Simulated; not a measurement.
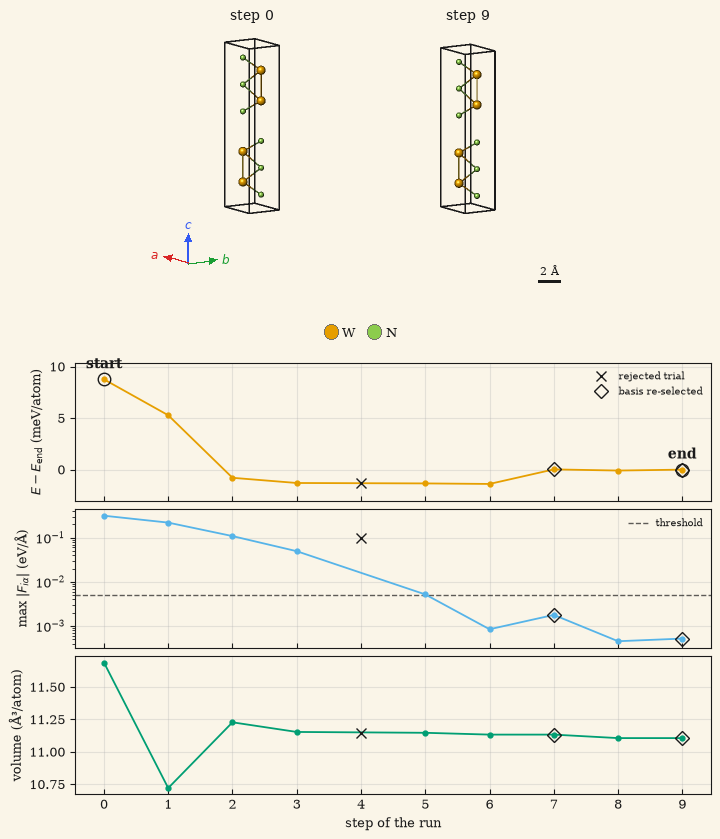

First and last geometry of a relaxation of solid W2N3 (set up in P6_3/mmc), with the history of the run. Style: ball-and-stick. Shown: the cell of the calculation, from a free direction.

All numbers below come from DFT PBE+D3(BJ), scalar-relativistic, plane waves, PAW.

The input:
```yaml
crystal:
  lattice:
    - [2.9193980729, 0.0, 0.0]
    - [-1.4596990364, 2.5282728948, 0.0]
    - [0.0, 0.0, 15.835401]
  atoms:
    - { symbol: W, position: [0.66666667, 0.33333333, 0.157163] }
    - { symbol: W, position: [0.33333333, 0.66666667, 0.842837] }
    - { symbol: W, position: [0.33333333, 0.66666667, 0.657163] }
    - { symbol: W, position: [0.66666667, 0.33333333, 0.342837] }
    - { symbol: "N", position: [0.66666667, 0.33333333, 0.913525] }
    - { symbol: "N", position: [0.33333333, 0.66666667, 0.086475] }
    - { symbol: "N", position: [0.33333333, 0.66666667, 0.413525] }
    - { symbol: "N", position: [0.66666667, 0.33333333, 0.586475] }
    - { symbol: "N", position: [0.66666667, 0.33333333, 0.75] }
    - { symbol: "N", position: [0.33333333, 0.66666667, 0.25] }
basis:
  ecutwfc: 420
kpoints:
  mp_grid: { grid: [12, 12, 4] }
hamiltonian:
  xc: pbe
  dispersion: d3bj
scf:
  occupations: { method: gaussian, width: 0.1 }
output:
  forces: true
  stress: true
  eigenvalues: true
  write_density: true
  write_potential: true
  elf: true
  volumetric_format: npy
relax:
  adjacent_minimum: "off"
  f_tol: 0.005
  max_steps: 80
  cell: { stress_tol: 0.05 }
```

Command:
```bash
dft run input.yaml --threads 2 --pin off --max-ram 5120MiB --backend cpu --events-out ev --progress --plain --runs-dir out
```

### Did the run converge, and what did it change?

It converged. The largest moves relative to the cell, 0.072 Å, are those of N5, N6, N7 and N8. N7 goes along +c. Largest moves by element: N 0.072 Å, W 0.039 Å. The drawn cell changes as follows: a = b 2.919 → 2.895 Å (−0.8 %), c 15.835 → 15.305 Å (−3.4 %); the volume changes by −5.0 %. Among the contacts that change: W1–W1 2.919 → 2.895 Å, W1–W4 2.940 → 2.919 Å, W1–N10 2.237 → 2.219 Å, W1–N6 2.023 → 2.009 Å. The space group stays P6_3/mmc (No. 194). The energy falls by 8.8 meV per atom in 6 accepted moves (9 points after the start). Largest force component: 0.31 eV/Å at the start, 0.00052 eV/Å at the end. The pressure goes from −7.11 to 0.00 GPa. The line search rejected the trial step at point 4 of the run, counted from 0. At 2 points the geometry stayed and the basis and grid were re-selected for the new cell (energy shift of 1.4 meV per atom at most each time).

A run of the PBE+D3(BJ) cell relaxation behind this (10 atoms in its input) took 6.7 min on 2 threads of Intel Xeon at 2.5 GHz (Skylake/Cascade Lake), with a peak memory of 0.61 GiB. The host was shared, and the program was a development build.
